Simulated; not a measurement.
System: ZrCu.

Space group P2_1/m. The cell comes from a database of computed structures, not from a measurement.

```xyz
4
Lattice="3.2422 0.0000 0.0000 0.0000 4.1382 0.0000 -1.5104 0.0000 5.2985" Properties=species:S:1:pos:R:3 pbc="T T T"
Zr    0.8507    3.1037    1.0262
Zr    0.8812    1.0346    4.2723
Cu   -0.7712    3.1037    3.3789
Cu    2.5030    1.0346    1.9196
```

All numbers below come from DFT PBE, scalar-relativistic, plane waves, PAW.

What makes up the frontier states of this crystal?

Answer. The calculation finds no gap at the Fermi level.
The states at the Fermi level: Zr 4d (85 %) and Cu 3d (10 %) by Löwdin projection on a minimal orbital set; in space Zr about 65 % and Cu about 35 %. The two measures disagree here: the projection uses a minimal set of atomic orbitals, while the spatial cells share out diffuse density by volume.

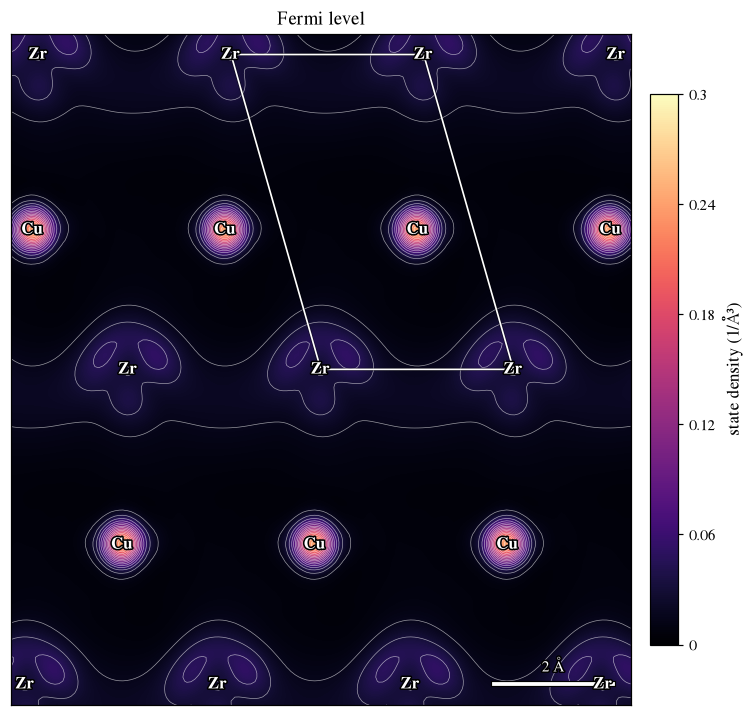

Computed densities of these states (window −0.25 to +0.25 eV about the Fermi level) on the (010) plane of the conventional cell.

In a PAW calculation such maps are meaningful between the atoms, not at the nuclei.

Time and hardware: of two timed runs behind this (inputs of 4 atoms), the shorter took 67 s of wall time and the longer 1.8 min, on one thread of Arm Neoverse N1. Launch command: `dft run input.yaml --threads 1 --pin off --max-ram 2560MiB --backend cpu --events-out ev --progress --plain --runs-dir out`. The hosts were shared, so the times are rough. The program was a development build.
